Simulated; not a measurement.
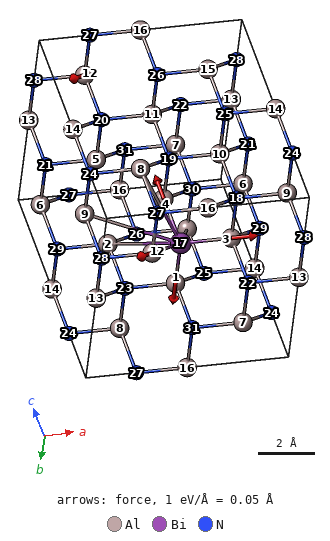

Starting geometry of a defect cell of composition Al₁₆BiN₁₄ with the computed forces as red arrows. Style: ball-and-stick. Shown: the cell of the calculation (origin shifted), from a free direction.

Case: Bi on a N site beside a N vacancy, charge +0, atoms relaxed.

These are results of DFT PBE, scalar-relativistic, plane waves, PAW, not measurements. (plane-wave cutoff 420 eV; k-point mesh 2 × 2 × 2; occupations gaussian; smearing width 0.02 eV; mesh shifted by (0.5, 0.5, 0.5); collinear spin; atoms relaxed in a fixed cell; force threshold 0.02 eV/Å; at most 60 steps)

**Is this structure relaxed? If not, where do the atoms go?**

It isn't relaxed: the largest force vector, on Al atoms, is 21.10 eV/Å. The atoms end up moving mostly along the starting forces (cosine between the two patterns 0.86). After 7 geometry steps the energy has fallen by 17.388 eV per cell of the calculation. The largest force component goes from 12 to 0.016 eV/Å. The atom that moves furthest is Al4 (0.67 Å along +c). Largest moves by element: Al 0.67 Å, Bi 0.19 Å, N 0.19 Å. The cell stays as it was. Some distances before and after: Al3–Bi17 1.907 → 2.484 Å, Al12–Bi17 1.907 → 2.417 Å, Al4–Bi17 1.907 → 2.415 Å, Al2–Bi17 3.651 → 3.429 Å. Among the angles between lasting bonds that change: Al4–N19–Al11 109.5° → 91.3°, Bi17–Al4–N19 109.5° → 93.7°, Al2–N29–Al3 109.5° → 94.4°. The program noted that the starting moments weren't kept. The run took 74 s on 4 threads of Arm Neoverse V2 (shared host), peak memory 1 GiB.

Limits of the set-up: the k-point mesh is coarse for a cell with partly filled bands; the periodic images lie only 7.6 Å apart, so the values are limited by the cell's size.
